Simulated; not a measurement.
In$_{2}$SbAs

```
Sb In As
1.0
     4.50920    0.00000    0.00000
    -2.25460    3.90508    0.00000
     0.00000    0.00000   22.05509
Sb In As
3 6 3
Direct
  0.33333 0.66667 0.29136
  0.00000 0.00000 0.62469
  0.66667 0.33333 0.95802
  0.33333 0.66667 0.16180
  0.00000 0.00000 0.49513
  0.66667 0.33333 0.82847
  0.00000 0.00000 0.00491
  0.66667 0.33333 0.33824
  0.33333 0.66667 0.67158
  0.00000 0.00000 0.12526
  0.66667 0.33333 0.45860
  0.33333 0.66667 0.79193
```

Space group R3m; a cell that goes back to a database of computed crystals (as listed there, or changed since), not necessarily the ambient phase.

Level of theory: Kohn-Sham DFT of a periodic cell, PBE, built-in PAW.

> What can the converged valence pseudo-density and electron localisation function tell about the bonding?

In–As (2.65 Å): ρ at the midpoint is about 0.4 e/Å³; the ELF peaks at about 0.75 between the atoms.
In–Sb (2.86 Å): the density is about 0.34 e/Å³ at the midpoint; the ELF peaks at about 0.65 between the atoms.

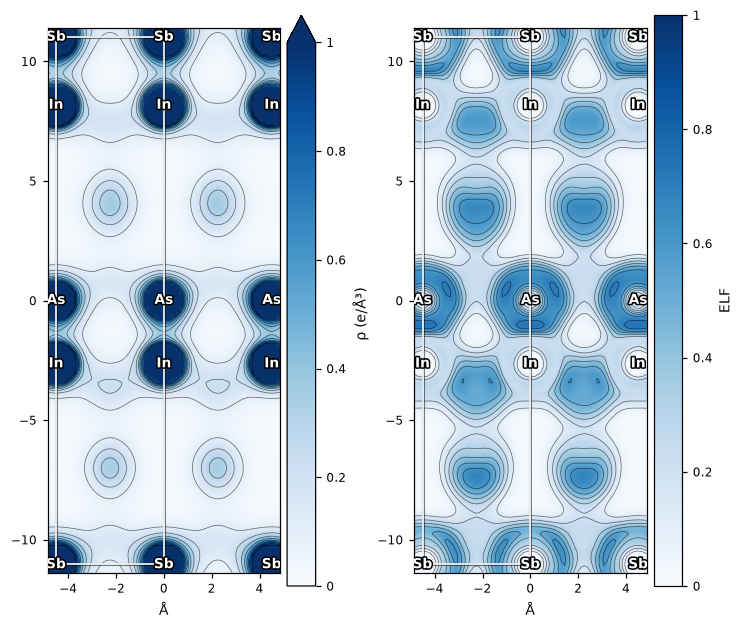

Computed valence pseudo-density and electron localisation function on the (010) plane of the conventional cell, in this order. 

In a PAW calculation such maps are meaningful between the atoms, not at the nuclei.

The PBE single point behind this (4 atoms in its input) took 8.8 s (wall time) on 2 threads of Intel Xeon Platinum 8488C (Sapphire Rapids), with a peak memory of 0.55 GiB. Command: `dft run input.yaml --threads 2 --pin off --max-ram 5120MiB --backend cpu --events-out ev --progress --plain --runs-dir out`. The host was shared, and the program was a development build.
